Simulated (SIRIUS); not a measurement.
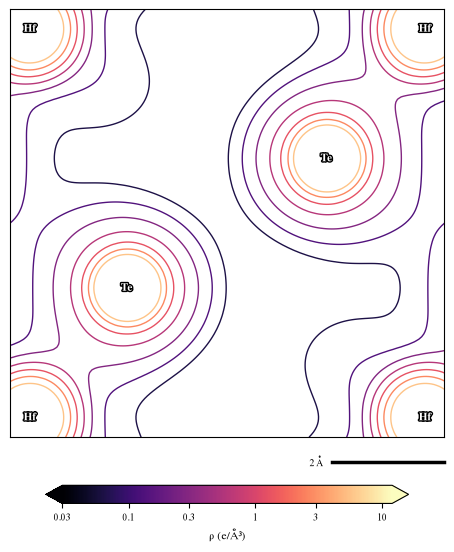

HfTe₂. Total electron density on the (110) plane of the conventional cell.

Space group P-3m1; a structure from a database of computed crystals, not necessarily the ambient phase.

Level of theory: Kohn-Sham DFT of a periodic cell, PBEsol, all-electron FP-LAPW in SIRIUS.

Input

```
{
  "control": {
    "processing_unit": "cpu",
    "std_evp_solver_name": "lapack",
    "gen_evp_solver_name": "lapack",
    "verbosity": 2,
    "print_forces": true,
    "ortho_rf": true,
    "use_second_variation": true,
    "rmt_max": 3.0,
    "num_bands_to_print": 24,
    "save_wf": true
  },
  "parameters": {
    "electronic_structure_method": "full_potential_lapwlo",
    "xc_functionals": ["XC_GGA_X_PBE_SOL", "XC_GGA_C_PBE_SOL"],
    "core_relativity": "dirac",
    "valence_relativity": "iora",
    "num_fv_states": 47,
    "smearing": "fermi_dirac",
    "smearing_width": 0.0018374661,
    "pw_cutoff": 20,
    "gk_cutoff": 3.47,
    "lmax_apw": 11,
    "lmax_rho": 8,
    "lmax_pot": 8,
    "num_mag_dims": 0,
    "auto_rmt": 0,
    "ngridk": [8, 8, 4],
    "shiftk": [0, 0, 0],
    "num_dft_iter": 80,
    "energy_tol": 1e-07,
    "density_tol": 1e-05,
    "use_symmetry": true
  },
  "settings": {"tol_ne": 1e-10},
  "iterative_solver": {"type": "exact"},
  "mixer": {"type": "anderson", "beta": 0.5, "max_history": 8},
  "unit_cell": {
    "lattice_vectors": [[7.5445428678, 0.0, 0.0], [-3.772271434, 6.5337657835, 0.0], [0.0, 0.0, 13.2892395309]],
    "atom_types": ["Hf", "Te"],
    "atom_files": {"Hf": "Hf.json", "Te": "Te.json"},
    "atoms": {
      "Hf": [[0.0, 0.0, 0.0]],
      "Te": [[0.6666666667, 0.3333333333, 0.75269935], [0.3333333333, 0.6666666667, 0.24730065]]
    }
  }
}
```

Launched as:

```sh
OMP_NUM_THREADS=1 sirius.scf --input=sirius_start.json --output=start.json
OMP_NUM_THREADS=1 sirius.scf --input=sirius.json --output=output.json --task=1
```

Below, planes, directions and counts refer to the conventional cell (a = 3.99 Å, b = 3.99 Å, c = 7.03 Å, α = 90.00°, β = 90.00°, γ = 120.00°).

Describe what can be read from this map.

Answer.
- The plane passes through Hf and Te nuclei.
- Hf–Te (2.89 Å): ρ is about 0.35 e/Å³ halfway.
- Between the atoms the lowest density in this plane is 0.008 e/Å³.

Timing: a run of the PBEsol single point behind this (3 atoms in its input) took 4.4 min on one thread of Arm Neoverse V2. The host was shared with other jobs, which can slow a run.
